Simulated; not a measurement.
A point defect in ZrS3. A set of calculations on one system.

Supercell: a = 10.60 Å, b = 11.71 Å, c = 12.67 Å, α = 105.35°, β = 96.26°, γ = 110.98°.

Theory: DFT PBE, scalar-relativistic, plane waves, PAW.

Core electrons are frozen (PAW), so the maps are meaningful between the atoms, not at the nuclei.

### 1. The defect

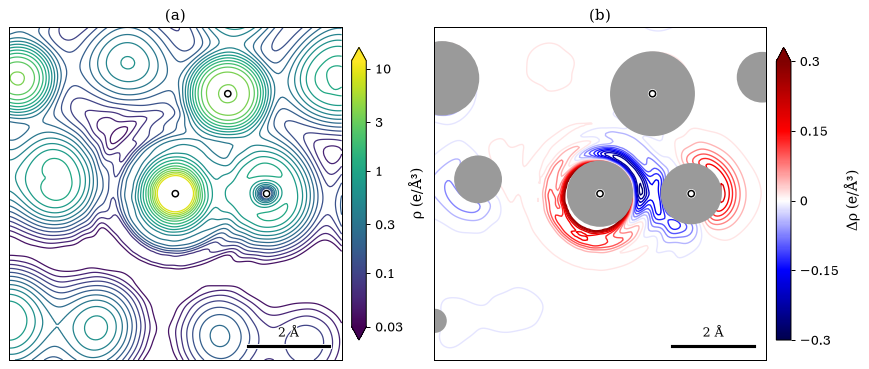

A point defect in ZrS3, in a 64-site supercell (relaxed): (a) valence pseudo-density and (b) its difference from the perfect crystal, on a plane through the defect site (centre) and two of its neighbours; periodic copies of the defect may show near the edges. Circles mark nuclei; grey discs cover the cores in (b).

Host space group P2_1/m; k mesh 1×1×1 (Γ alone, too coarse to place levels well against the band edges), Gaussian smearing of 0.05 eV; spin-polarised. The host cell comes from a database of computed structures, not from a measurement. The defect started at one place with small seeded moments; other sites and spin states weren't tried.

Q: Which defect is it: Se on a sulfur site, interstitial Li or interstitial H?

A: Se on a sulfur site: the site holds an atom whose density differs from that of its host twins. Counted by group, the number of valence electrons is unchanged (the map also holds the semicore shells that the PAW files keep).

### 2. States near the Fermi level

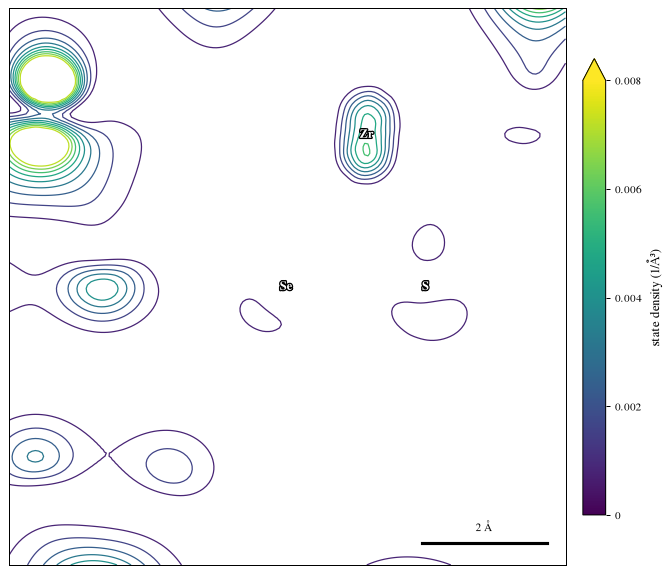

Se on a sulfur site in ZrS3 (64-site supercell, relaxed). Density of the Kohn–Sham states between +0.60 and +0.66 eV from the Fermi level (set midway between the highest filled and lowest empty level), scaled to one electron: a map on a plane through the defect site (centre) and two of its neighbours; periodic copies of the defect may show near the edges.

Q: Describe this state.

A: The summed density of these states is spread over much of the cell: about 10 % lies on the four atoms within 2.8 Å of the site, out of 64. Shares are sums over atomic cells sized by the Bader volumes. Projected on a minimal set of atomic orbitals, a measure other than the cells, its character is Zr 4d (75 %), S 3p (15 %) and Zr 5s (10 %). The window holds 2 spin-orbitals, empty. The perfect supercell's gap on this k mesh is 1.2 eV (semilocal functionals narrow gaps, and a coarse mesh can miss the band edges).

### 3. Changing the charge

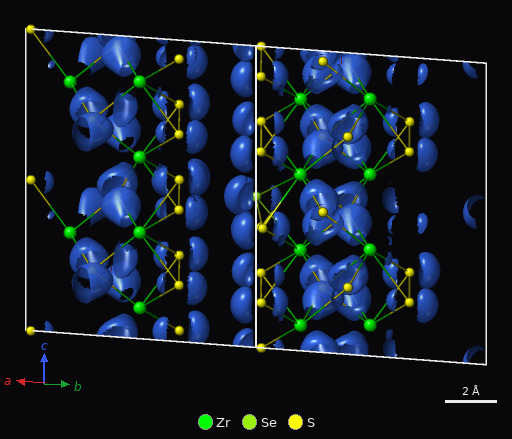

Se on a sulfur site in ZrS3 (64-site supercell, charge +1 at the neutral defect's positions). Change of density from the neutral defect, for each electron removed, positive where density is lost: blue surfaces at +0.002 and red ones at −0.002 1/Å³, in the supercell (defect at the centre) seen along [110] (the regions close to the nuclei are left out). Cores are masked to 1.0 Å (Zr), 0.8 Å (Se) and 0.7 Å (S).

Host space group P2_1/m; k mesh 1×1×1 (Γ alone, too coarse to place levels well against the band edges), Gaussian smearing of 0.05 eV; spin-polarised; the charge is compensated by a uniform background, with no correction for the cell's size. The host cell comes from a database of computed structures, not from a measurement. The defect started at one place with small seeded moments; other sites and spin states weren't tried.

Q: Where does the charge come from or go?

A: The map is the change of the whole density, so it holds the host's screening as well as the carrier: under 10 % of it stands above the even share that like atoms far from the site hold, and under 10 % lies on the four atoms within 2.8 Å of the site, out of 64.
Shares are sums over atomic cells sized by the Bader volumes.
Neither charge state keeps a moment in this calculation; in the one with an odd electron count both spins share partly filled bands, which isn't shown to be the ground state.
The charged cell has no gap at its Fermi level and the moment changes by less than the charge: the charge is exchanged largely with partly filled bands or levels, so in this small cell it isn't a clean charge state of the defect, whatever the isolated defect does.

Timing: 5 timed runs behind this (inputs of 64 atoms) took 2.3 to 91 s of wall time each (median 31 s), on 8 threads of Intel Xeon 6975P-C (Granite Rapids). Launch command: `dft run input.yaml --threads 8 --pin off --max-ram 16384MiB --backend cpu --events-out ev --progress --plain --runs-dir out`. The machines were shared, and the program was a development build.
